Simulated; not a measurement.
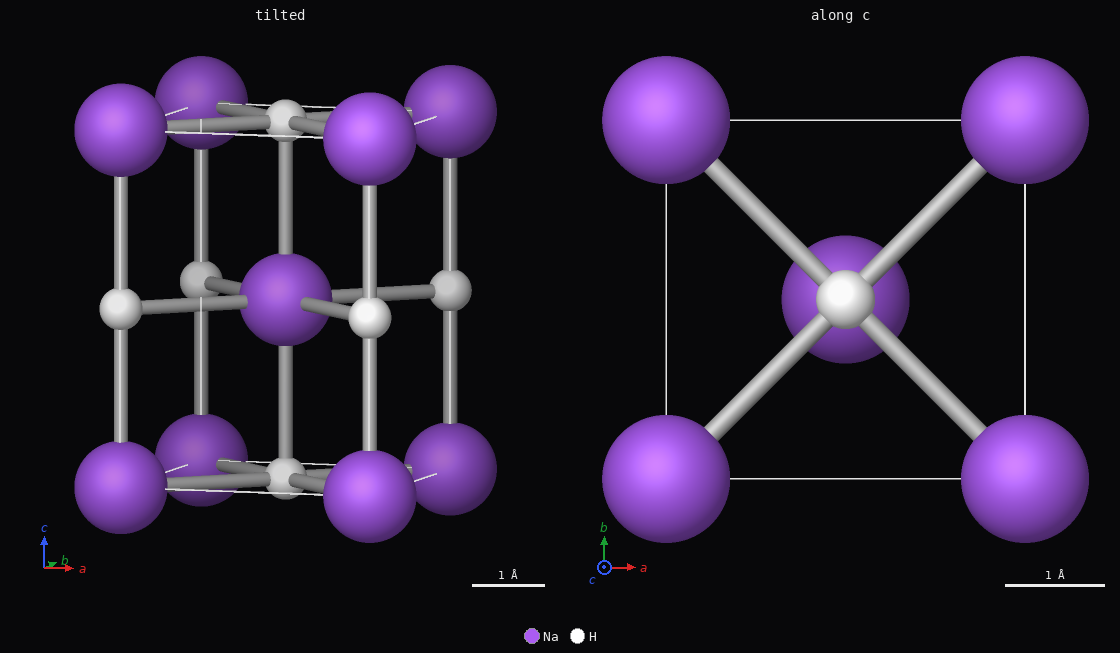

Crystal structure, ball-and-stick style, seen slightly off an axis and along the c axis. The outline marks the conventional unit cell. Cell: a = 3.650 Å, b = 3.650 Å, c = 5.015 Å, α = 90.00°, β = 90.00°, γ = 90.00°.

What can be read from this drawing?

The solid is NaH. Its lattice is body-centred tetragonal, its space group I4/mmm (No. 139). With Z = 2, the cell contains 2 Na, 2 H. Na is linked to six H in an octahedral arrangement at about 2.5 to 2.6 Å. The neighbours of H are six Na in an octahedral arrangement at about 2.5 to 2.6 Å. The bonds build a three-dimensional framework.

Origin of the cell: a structure as deposited in the Crystallography Open Database. The cell was then strained or its atoms displaced on purpose. It was the input of a calculation with the program.

The PBE single point behind this (2 atoms in its input) needed 2.5 s of wall time on one thread (processor not recorded). The program was a development build.
